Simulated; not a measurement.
**Nudged elastic band, with input and output: Mg$_{8}$CuO$_{8}$ (charge +1) (part 3 of 3)**

The same run, continued: Mg$_{8}$CuO$_{8}$ (defect cell, 17 atoms in the cell, total charge +1); DFT PBE, scalar-relativistic, plane waves, PAW, PAW set soft_1, no spin polarisation; cutoff 420 eV, 2×2×2 k-mesh, Gaussian smearing of 0.02 eV. The structure derives from an entry of the Crystallography Open Database. It belongs to a series of runs on one base structure; here: band between the two ends.

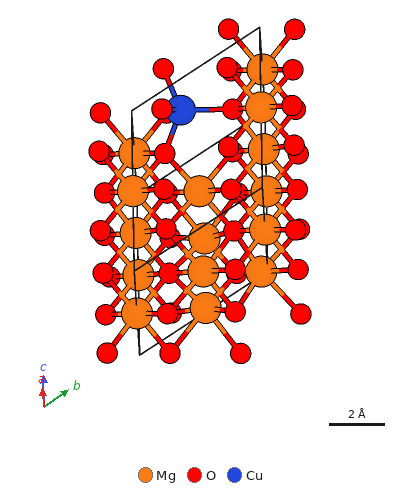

**Figure 1.** The starting structure (ball-and-stick view of the cell of the calculation, seen at an oblique angle; bonded neighbours outside the cell are drawn too).

**Output, continued**
```
  k-point 2: bands = ["-100.5736", "-62.8644", "-62.7584", "-61.6895", "-61.6895", "-61.6670", "-61.6670", "-61.2391", "-61.2273", "-58.3870", "-57.9173", "-57.7470", "-30.0757", "-29.6038", "-29.5185", "-29.4884", "-29.4266", "-29.4196", "-28.5022", "-28.5021", "-28.4754", "-28.4745", "-28.4563", "-28.4555", "-28.4423", "-28.4421", "-28.4192", "-28.4191", "-28.4065", "-28.4063", "-28.0227", "-28.0215", "-28.0120", "-28.0090", "-28.0021", "-27.9872", "-7.2504", "-7.1421", "-6.4953", "-6.1980", "-5.8863", "-5.8508", "-5.5886", "-5.5821", "4.7692", "5.5331", "5.8627", "5.8724", "5.9994", "6.2061", "6.6486", "6.7508", "7.1849", "7.5725", "7.6283", "7.6642", "8.0319", "8.0661", "8.0803", "8.2441", "8.2843", "8.7270", "8.8126", "8.9013", "8.9250", "9.4972", "9.6719", "9.7091", "9.8288", "9.9762", "10.5204", "10.8968", "11.3089", "17.1834", "17.2425", "18.3538", "19.2668", "19.3263", "19.8212", "19.9126", "19.9307", "20.5206", "21.8317", "21.9842", "22.1266", "22.1293", "22.7092", "22.9645", "23.2098", "23.4500"]
  k-point 7: bands = ["-100.5736", "-62.8514", "-62.7717", "-61.6895", "-61.6895", "-61.6670", "-61.6670", "-61.2394", "-61.2270", "-58.3866", "-57.9173", "-57.7470", "-30.1010", "-29.5775", "-29.5172", "-29.4874", "-29.4271", "-29.4205", "-28.5009", "-28.4986", "-28.4742", "-28.4728", "-28.4603", "-28.4582", "-28.4454", "-28.4430", "-28.4230", "-28.4213", "-28.4021", "-28.4019", "-28.0289", "-28.0257", "-28.0221", "-28.0117", "-28.0068", "-27.9602", "-7.1735", "-7.0156", "-6.5351", "-6.4645", "-5.8558", "-5.8523", "-5.5790", "-5.5663", "5.4072", "5.5652", "5.8578", "5.8864", "6.0708", "6.0756", "6.6626", "6.8970", "6.9484", "7.0953", "7.5243", "7.6869", "7.9087", "8.0675", "8.2277", "8.2570", "8.6169", "8.7175", "8.7233", "8.7993", "9.1765", "9.2937", "9.4579", "9.5625", "9.7536", "10.0089", "10.3311", "10.7394", "11.6513", "17.3539", "17.4596", "18.3221", "18.9910", "19.2192", "19.5406", "20.4229", "20.5020", "20.8876", "21.4063", "21.4754", "22.0969", "22.5280", "22.7041", "22.9675", "23.0409", "23.2763"]
this run last wrote the band of iteration 8 to [file]
--- NEB band (5 images, 8 band iterations, 526 SCF iterations) ---
  forward barrier  = 0.801108 eV
  backward barrier = 0.801067 eV
  lagrangian_above_aufbau_ev (what the smearing adds, to first order; not taken off the barriers): saddle image +0.000000 eV, end points +0.000000 and +0.000000 eV
  climbing image's point = a first-order saddle point (lowest curvatures found: -4.15 and 0.50 eV/Å²)
  energies are F+E_penalty+E_count in eV, relative to image 0
  image     s (Å)  Δ vs image 0  max|band force component| (eV/Å)
      0    0.0000      0.000000                                 —
      1    0.7657      0.435927                          4.827e-2
  *   2    1.2523      0.801108                          3.376e-2
      3    1.7387      0.436244                          4.889e-2
      4    2.5036      0.000040                                 —
  saddle-point geometry (image 2):
  cell:  # Å, volume = 142.6989 Å³
    - [0.0, 4.1476, 4.1476]
    - [4.1476, 0.0, 4.1476]
    - [4.1476, 4.1476, 0.0]
  atoms:
    - { symbol: Mg, position: [0.07250850193404682, -0.07219863467101109, -0.002934435373551958] }
    - { symbol: O, position: [0.2550013362138956, 0.2625712699460743, 0.2406193387407664] }
    - { symbol: Mg, position: [0.0070235498656075505, -0.006815298000215572, 0.4993685789561603] }
    - { symbol: O, position: [0.24661820024506118, 0.23699098328305532, 0.7576379219248698] }
    - { symbol: Mg, position: [-0.0050317813237139575, 0.4939828999316776, 0.003907268971256983] }
    - { symbol: O, position: [0.2500296519376405, 0.7501754371640595, 0.2655108694572582] }
    - { symbol: Mg, position: [-0.004705266934003166, 0.49433867466833614, 0.5060466686238102] }
    - { symbol: O, position: [0.25046352236174363, 0.7497396635917789, 0.7310756769914953] }
    - { symbol: Mg, position: [0.5059097793562656, 0.0048744169072678645, -0.0045277237058767295] }
    - { symbol: O, position: [0.7506063393081488, 0.24960124163308922, 0.2966557695983244] }
    - { symbol: Mg, position: [0.506269046773594, 0.005198295808562847, 0.4926477150160264] }
    - { symbol: O, position: [0.7514224323930911, 0.24878520975223134, 0.7073495087232166] }
    - { symbol: Mg, position: [0.42626754843927106, 0.5738319377443866, -0.0020440884840684515] }
    - { symbol: O, position: [0.7632578493500841, 0.7536153689152014, 0.24100663096754749] }
    - { symbol: Mg, position: [0.4943826607000322, 0.5058313121804705, 0.4997947624870841] }
    - { symbol: O, position: [0.7375901749266612, 0.7451826177066044, 0.7580190954003455] }
    - { symbol: Cu, position: [0.7492223594525743, 0.25099054843842994, 1.0027216167053354] }
```

**The last band as extended XYZ (Å, eV, eV/Å)**
```
17
Lattice="0.0000 4.1476 4.1476 4.1476 0.0000 4.1476 4.1476 4.1476 0.0000" Properties=species:S:1:pos:R:3:forces:R:3 image=0 energy=-26580.70341
Mg   -0.1357    0.1345   -0.1342   -0.0003   0.0000   0.0000
O     2.0646    2.0817    2.0663    0.0010  -0.0006   0.0004
Mg    2.0786    2.0677   -0.0027    0.0003  -0.0007   0.0003
O     4.0870    4.2070    2.1366    0.0001  -0.0001  -0.0001
Mg    2.2108    0.1351    2.2122   -0.0005  -0.0008   0.0005
O     4.1573    2.0815    4.1589   -0.0004   0.0001  -0.0005
Mg    4.0108    1.9352    2.2126    0.0014   0.0005  -0.0003
O     6.2125    4.1367    4.1588   -0.0001   0.0001  -0.0001
Mg   -0.0041    2.0678    2.0801   -0.0003  -0.0009   0.0009
O     2.1347    4.2066    4.0889    0.0001   0.0003  -0.0003
Mg    2.0786    4.1505    2.0801    0.0003  -0.0002   0.0008
O     4.0871    6.1590    4.0886    0.0001   0.0001   0.0000
Mg    2.2107    1.9358    4.0129   -0.0003  -0.0005   0.0007
O     4.1574    4.1366    6.2140   -0.0005   0.0006  -0.0001
Mg    4.1434    4.1506    4.1449    0.0002  -0.0006   0.0007
O     6.2832    6.1584    6.2846   -0.0009   0.0008  -0.0007
Cu    5.1850    7.2557    5.1876   -0.0002   0.0018  -0.0022
17
Lattice="0.0000 4.1476 4.1476 4.1476 0.0000 4.1476 4.1476 4.1476 0.0000" Properties=species:S:1:pos:R:3:forces:R:3 image=1 energy=-26580.26748
Mg   -0.2755    0.2597   -0.0899    0.0697  -0.0481  -0.3162
O     2.0820    2.0625    2.1326   -0.0045   0.0078  -0.1114
Mg    2.0489    2.0957    0.0214    0.0122  -0.0098  -0.0333
O     4.1320    4.1599    2.0253    0.0073  -0.0063  -0.0032
Mg    2.1057    0.0349    2.0989    0.0996   0.0717   0.1002
O     4.2027    2.1275    4.1570   -0.0399  -0.0412  -0.0345
Mg    4.1131    2.0425    2.0989   -0.0683  -0.0983   0.0849
O     6.1570    4.0835    4.1569    0.0496   0.0442  -0.0322
Mg    0.0076    2.0815    2.1460   -0.0004   0.0283  -0.0342
O     2.2461    4.3233    4.1414   -0.0294  -0.0417  -0.0586
Mg    2.0622    4.1361    2.1507   -0.0297  -0.0012  -0.0309
O     3.9815    6.0622    4.1421    0.0302   0.0064  -0.0465
Mg    2.3415    1.7931    4.0559   -0.0595   0.0775  -0.3016
O     4.1345    4.1579    6.2783    0.0090  -0.0073  -0.1003
Mg    4.1678    4.1263    4.1674   -0.0158   0.0097  -0.0041
O     6.2335    6.2058    6.1714   -0.0058   0.0077   0.0024
Cu    5.1966    7.2618    4.6074   -0.0242   0.0006   0.9194
17
Lattice="0.0000 4.1476 4.1476 4.1476 0.0000 4.1476 4.1476 4.1476 0.0000" Properties=species:S:1:pos:R:3:forces:R:3 image=2 energy=-26579.90230
Mg   -0.3116    0.2886    0.0013   -0.0150   0.0338   0.0002
O     2.0870    2.0556    2.1467    0.0095  -0.0081  -0.0024
Mg    2.0429    2.1003    0.0009   -0.0091   0.0207   0.0002
O     4.1253    4.1653    2.0058   -0.0048   0.0040  -0.0068
Mg    2.0650   -0.0047    2.0280    0.0004   0.0021   0.0196
O     4.2127    2.1383    4.1485   -0.0121  -0.0177   0.0001
Mg    4.1492    2.0794    2.0308   -0.0015  -0.0006   0.0185
O     6.1418    4.0710    4.1484    0.0187   0.0096   0.0001
Mg    0.0014    2.0795    2.1185   -0.0005  -0.0019  -0.0186
O     2.2657    4.3436    4.1485   -0.0112  -0.0117   0.0000
Mg    2.0649    4.1431    2.1214    0.0019   0.0011  -0.0198
O     3.9657    6.0504    4.1485    0.0200  -0.0065   0.0000
Mg    2.3715    1.7595    4.1480    0.0117  -0.0077  -0.0001
O     4.1253    4.1653    6.2914   -0.0050   0.0040   0.0064
Mg    4.1709    4.1235    4.1485    0.0139  -0.0166  -0.0005
O     6.2347    6.2032    6.1499    0.0094  -0.0080   0.0027
Cu    5.1999    7.2664    4.1485   -0.0264   0.0036   0.0002
17
Lattice="0.0000 4.1476 4.1476 4.1476 0.0000 4.1476 4.1476 4.1476 0.0000" Properties=species:S:1:pos:R:3:forces:R:3 image=3 energy=-26580.26716
Mg   -0.2785    0.2613    0.0920    0.0693  -0.0477   0.3159
O     2.0830    2.0598    2.1254   -0.0059   0.0078  -0.0015
Mg    2.0460    2.0973   -0.0196    0.0120  -0.0093   0.0333
O     4.1316    4.1595    2.0188    0.0090  -0.0073   0.1001
Mg    2.0594   -0.0099    1.9986   -0.0304  -0.0006   0.0311
O     4.1998    2.1291    4.1399   -0.0397  -0.0413   0.0346
Mg    4.1524    2.0831    2.0033   -0.0011   0.0289   0.0343
O     6.1541    4.0851    4.1400    0.0497   0.0440   0.0323
Mg   -0.0375    2.0442    2.0505   -0.0674  -0.0985  -0.0851
O     2.2432    4.3250    4.1555   -0.0296  -0.0417   0.0585
Mg    2.1027    4.1842    2.0504    0.0999   0.0710  -0.1007
O     3.9786    6.0638    4.1548    0.0304   0.0065   0.0463
Mg    2.3386    1.7947    4.2406   -0.0591   0.0768   0.3024
O     4.1290    4.1616    6.2717    0.0076  -0.0067   0.0027
Mg    4.1649    4.1279    4.1296   -0.0154   0.0095   0.0037
O     6.2267    6.2117    6.1640   -0.0046   0.0079   0.1118
Cu    5.1936    7.2636    3.6898   -0.0248   0.0006  -0.9198
17
Lattice="0.0000 4.1476 4.1476 4.1476 0.0000 4.1476 4.1476 4.1476 0.0000" Properties=species:S:1:pos:R:3:forces:R:3 image=4 energy=-26580.70337
Mg   -0.1419    0.1393    0.1377    0.0034  -0.0064  -0.0066
O     2.1285    2.0150    2.0131    0.0009   0.0008   0.0011
Mg    2.0737    2.0709    0.0040   -0.0021  -0.0009   0.0014
O     4.1515    4.1394    2.0833    0.0048  -0.0026   0.0024
Mg    2.0737    0.0058    2.0692   -0.0019   0.0018  -0.0016
O     4.1514    2.0849    4.1377    0.0063   0.0040  -0.0040
Mg    4.1379    2.0710    2.0692   -0.0011  -0.0015  -0.0019
O     6.2077    4.1401    4.1383   -0.0091  -0.0071  -0.0071
Mg   -0.1415    1.9377    1.9359    0.0026   0.0054   0.0058
O     2.1288    4.2097    4.2079    0.0008  -0.0013  -0.0012
Mg    2.2045    4.2851    1.9373   -0.0017  -0.0040   0.0043
O     4.0814    6.1611    4.2091    0.0029   0.0040  -0.0043
Mg    2.2043    1.9394    4.2831   -0.0025   0.0044  -0.0044
O     4.0811    4.2113    6.1588    0.0052  -0.0068   0.0068
Mg    4.1379    4.1533    4.1515   -0.0011   0.0022   0.0022
O     6.2078    6.2318    6.2300   -0.0102   0.0081   0.0078
Cu    5.1759    7.2605    3.1105    0.0030  -0.0002  -0.0007
```

This output came from the following input.

**Input file**
```yaml
crystal:
  lattice:
    - [0.0, 4.1476, 4.1476]
    - [4.1476, 0.0, 4.1476]
    - [4.1476, 4.1476, 0.0]
  atoms:
    - { symbol: Mg, position: [0.0163913, -0.04874635, 0.01603328] }
    - { symbol: O, position: [0.25114827, 0.2470332, 0.25074677] }
    - { symbol: Mg, position: [-0.00163437, 0.00099186, 0.50017274] }
    - { symbol: O, position: [0.27203458, 0.24309767, 0.74228489] }
    - { symbol: Mg, position: [0.01645265, 0.51690913, 0.01612864] }
    - { symbol: O, position: [0.25111246, 0.75161313, 0.25073527] }
    - { symbol: Mg, position: [0.01651926, 0.51694908, 0.4500714] }
    - { symbol: O, position: [0.25110482, 0.75158989, 0.74627008] }
    - { symbol: Mg, position: [0.50052629, 0.00099521, -0.00197789] }
    - { symbol: O, position: [0.74269265, 0.24316237, 0.27152322] }
    - { symbol: Mg, position: [0.50053632, 0.00099344, 0.50016936] }
    - { symbol: O, position: [0.74265955, 0.24311131, 0.74229057] }
    - { symbol: Mg, position: [0.45061025, 0.51690235, 0.01611133] }
    - { symbol: O, position: [0.74660176, 0.75161999, 0.25073527] }
    - { symbol: Mg, position: [0.50053598, 0.49880872, 0.50018456] }
    - { symbol: O, position: [0.74258002, 0.77266183, 0.74224063] }
    - { symbol: Cu, position: [0.87500132, 0.37574255, 0.87437239] }
total_charge: 1
basis:
  ecutwfc: 420.0
kpoints:
  mp_grid: { grid: [2, 2, 2] }
hamiltonian:
  xc: pbe
  pseudopotentials: { kind: paw, paw: { folder: soft_1 } }
scf:
  occupations: { method: gaussian, width: 0.02 }
  lower_state_search: "off"
neb:
  images: 3
  f_tol: 0.05
  initial_path: idpp
  max_iterations: 57
  spring: { min: 2.0, max: 10.0 }
  final_atoms:
    - { symbol: Mg, position: [0.05050666, -0.01729917, -0.01691129] }
    - { symbol: O, position: [0.22900026, 0.25636787, 0.25681429] }
    - { symbol: Mg, position: [0.00014643, 0.00082534, 0.49914913] }
    - { symbol: O, position: [0.2496793, 0.25260739, 0.74834292] }
    - { symbol: Mg, position: [0.00015575, 0.49872766, 0.00124378] }
    - { symbol: O, position: [0.24968681, 0.7479335, 0.25298078] }
    - { symbol: Mg, position: [0.00028058, 0.4986207, 0.49904339] }
    - { symbol: O, position: [0.24963037, 0.74811893, 0.74856604] }
    - { symbol: Mg, position: [0.48402554, -0.01726953, -0.01684839] }
    - { symbol: O, position: [0.75813723, 0.25641278, 0.25683784] }
    - { symbol: Mg, position: [0.48436661, -0.01727663, 0.54878926] }
    - { symbol: O, position: [0.75812, 0.25671833, 0.72733147] }
    - { symbol: Mg, position: [0.48440523, 0.54827018, -0.01681406] }
    - { symbol: O, position: [0.75814304, 0.72676952, 0.25720602] }
    - { symbol: Mg, position: [0.5023238, 0.49861077, 0.4990534] }
    - { symbol: O, position: [0.75391881, 0.74814647, 0.74857712] }
    - { symbol: Cu, position: [0.62627228, 0.1236724, 1.12425614] }
  order_check: true
```

Command:
```bash
dft run input.yaml --threads 1 --pin off --max-ram 3072MiB --backend cpu --events-out ev --progress --plain --runs-dir out
```

**Results in brief**

```csv
quantity,value
outcome,converged
"barrier, forward",0.801 eV
"barrier, backward",0.801 eV
electrons treated,146
hardware,"1 thread of Arm Neoverse V2, 24 GiB of memory available, shared host"
wall time,6.2 min
peak memory,0.61 GiB
```

The k-point mesh is coarse for a cell of this size, so the results may not be converged.
